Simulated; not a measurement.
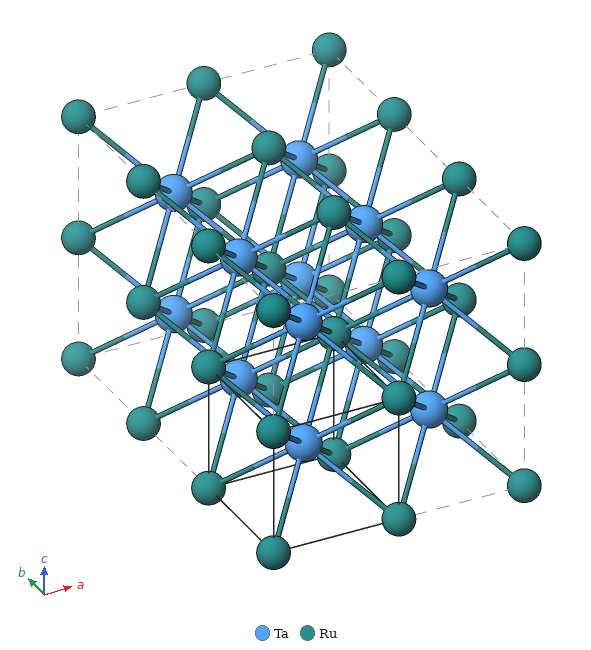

A ball-and-stick rendering, viewed from a general direction. The solid frame is a single conventional unit cell within a 2×3×2 block.

What structure is drawn here?

The solid is TaRu. Space group Pm-3m (No. 221), lattice primitive cubic. Among the common structure types it is caesium chloride (CsCl, B2) type. The cell comprises 1 formula unit: 1 Ta, 1 Ru. Each Ta has eight Ru in a cubic arrangement. Ru is coordinated by eight Ta in a cubic arrangement. Not all metal-metal contacts are counted. The bonds build a three-dimensional framework.

Its origin is a structure as deposited in the Crystallography Open Database. The cell was then strained or its atoms displaced on purpose. It was the input of a calculation with the program.

At this level of theory the cell isn't at rest (stretched, at -14 GPa), so its distances can differ from those at equilibrium, the more so the softer the solid.

Timing: a run of the PBEsol single point behind this (2 atoms in its input) took 1.8 s on one thread of Intel Xeon 6975P-C (Granite Rapids), with a peak memory of 0.4 GiB. The host was shared, and the program was a development build.
